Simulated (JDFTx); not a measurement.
## Energy of SnAs along an even scaling of the cell

System: SnAs (2 atoms in the cell).
Method: Kohn-Sham DFT of a periodic cell, PBEsol, PseudoDojo-SR-PBEsol-0.4.1-standard, no spin polarisation (JDFTx 1.7.0 (patched build)).

The 7 runs differ only in the geometry, by an even scaling of the cell at fixed fractional positions. The structure derives from an entry of the Crystallography Open Database.

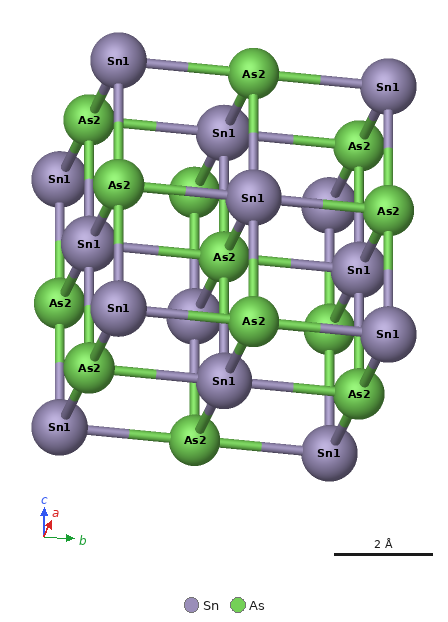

Figure 1. The structure of run 4 (ball-and-stick view of the cell 4 times as large as that of the calculation, set on its symmetry axes, seen at an oblique angle; atoms are numbered from 1 in the order of the input). An atom can appear more than once, as a periodic image.

### Input of run 4
```
lattice \
    0.0000000000     5.3677670570     5.3677670570 \
    5.3677670570     0.0000000000     5.3677670570 \
    5.3677670570     5.3677670570     0.0000000000
coords-type Lattice
ion Sn     0.0000000000     0.0000000000     0.0000000000 1
ion As     0.5000000000     0.5000000000     0.5000000000 1

ion-species pseudo/Sn.upf
ion-species pseudo/As.upf
elec-cutoff 42 336
elec-ex-corr gga-PBEsol
kpoint-folding 8 8 8
elec-smearing Fermi 0.0018374661
elec-n-bands 21
electronic-SCF nIterations 100 energyDiffThreshold 1e-09
electronic-minimize nIterations 30 energyDiffThreshold 1e-7
forces-output-coords Cartesian

dump-name run.$VAR
dump End Ecomponents EigStats BandEigs Kpoints Forces Stress
```

Command:
```bash
jdftx -c 1 -i SnAs.in -o SnAs.out
```

Lattice vectors (Å) and fractional positions of run 4:
```
   0.000000    2.840500    2.840500
   2.840500    0.000000    2.840500
   2.840500    2.840500    0.000000
Sn  0.000000  0.000000  0.000000
As  0.500000  0.500000  0.500000
```

Run 3 differs from it as follows:
```diff
-    0.0000000000     5.3677670570     5.3677670570 \
-    5.3677670570     0.0000000000     5.3677670570 \
-    5.3677670570     5.3677670570     0.0000000000
+    0.0000000000     5.3317406893     5.3317406893 \
+    5.3317406893     0.0000000000     5.3317406893 \
+    5.3317406893     5.3317406893     0.0000000000
```

### Results, with one run withheld

```tsv
run	volume per atom (Å³)	free energy per atom, from the lowest run given (meV)	pressure (GPa)
1	21.543	37.69	7.09
2	22.002	20.44	4.99
3	22.460	?	?
4	22.918	2.19	1.51
5	23.377	0.00	0.03
6	23.835	1.82	−1.30
7	24.294	7.28	−2.51
```

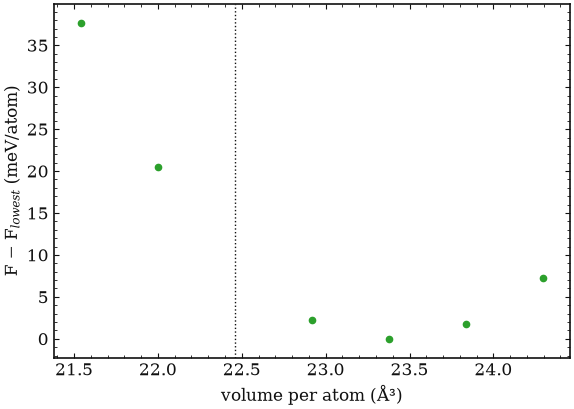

Figure 2. Free energy per atom of the runs given; the dotted line marks run 3.

What should run 3 give?

A cubic polynomial in V^(−2/3) (the Birch–Murnaghan form), fitted to the 6 runs given, misses them by at most 0.01 meV per atom. With x = V^(−2/3) − 0.12379 Å⁻², it reads F = 1.7995 + 2383.2 x + 7.9088e+05 x² + 1.796e+06 x³ (meV per atom). At run 3 it gives 8.82 meV per atom, and the run itself gives 8.82. The slope of the fit gives a pressure −dF/dV of 3.16 GPa there, and the run prints 3.15 GPa. The fit has its minimum at 23.388 Å³ per atom, where V d²F/dV² gives 71.3 GPa: the bulk modulus at this level, since symmetry fixes the shape and the positions.

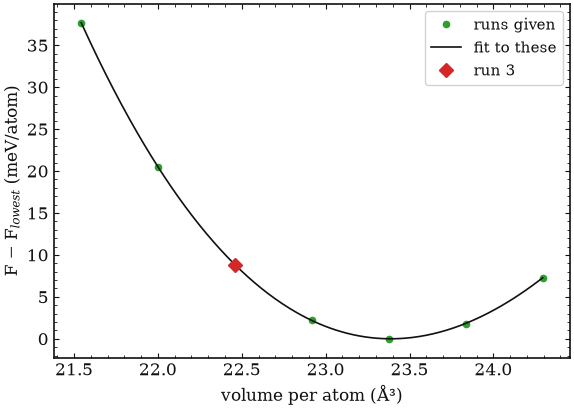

Figure 3. The fit and the withheld run.

### Some lines of the output (run 3)
```
[...]
unit cell volume = 303.136
     Etot =     -163.6913524555798176
        F =     -163.6917019382202909
	HOMO-LUMO gap: +0.000710
	Optical gap  : +0.040018 at state 1 ( [ +0.000000 +0.000000 +0.125000 ] spin 0 )
```

Run times: 7 timed runs behind this (PBEsol equation of state; inputs of 2 atoms) needed 55 to 60 s of wall time each (median 56 s), on one thread of Intel Xeon 6975P-C (Granite Rapids). The hosts were shared with other jobs.
